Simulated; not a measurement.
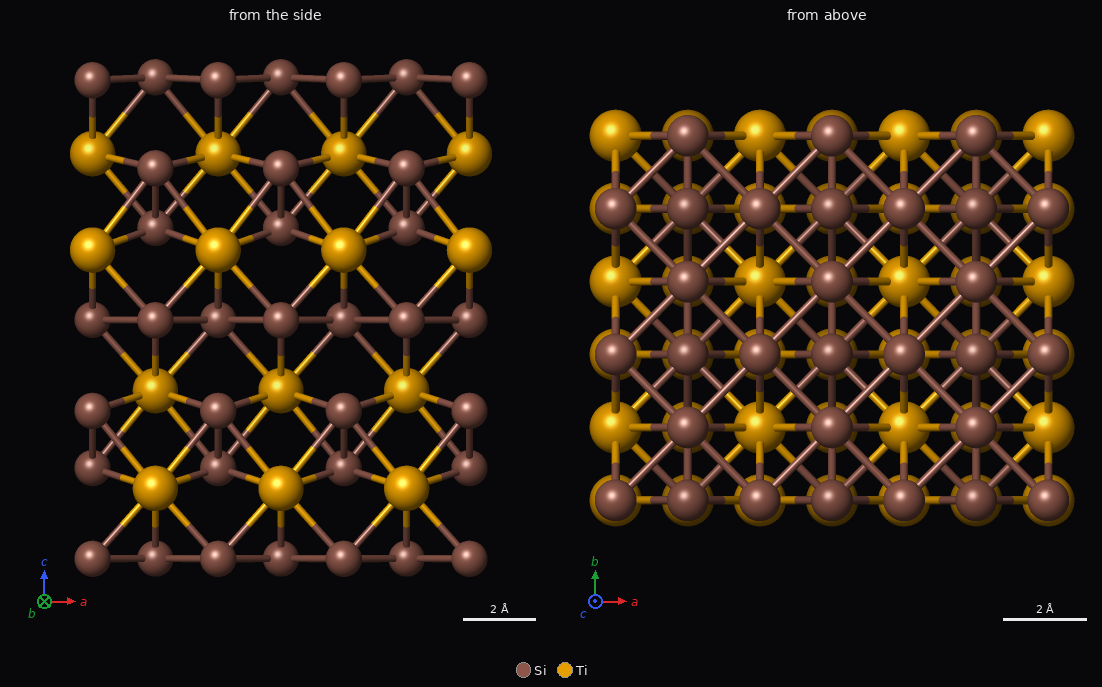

A ball-and-stick picture of a periodic slab, seen from the side and from above. The surface normal points up in side views; the vacuum is left out. 3×3 cells are drawn in the plane, with atoms at the edges repeated.

The cell holds 4 Ti, 10 Si. The slab was cut from bulk TiSi2 (Cmcm).

**What is exposed at the top and at the bottom?**

The top face ends in Si, the bottom face in Si. The two faces are alike.

**What is its extent along the surface normal?**

About 13 Å from the lowest to the highest atom.

**Which (hkl) is this?**

(0 1 0).

The initial geometry was a structure based on an entry of the Materials Project, from which, or from its relaxed cell, a slab was cut. The atoms were relaxed in a fixed cell with DFT PBEsol, scalar-relativistic, plane waves, PAW, but for six held in place.

Some atoms or directions were held in place while the rest relaxed, and force components of up to 0.9 eV/Å remain.

A run of the PBEsol relaxation behind this (14 atoms in its input) took 2.1 min (wall time) on 2 threads of Intel Xeon 6975P-C (Granite Rapids), with a peak memory of 0.89 GiB. The host was shared, so the time is rough. The program was a development build.
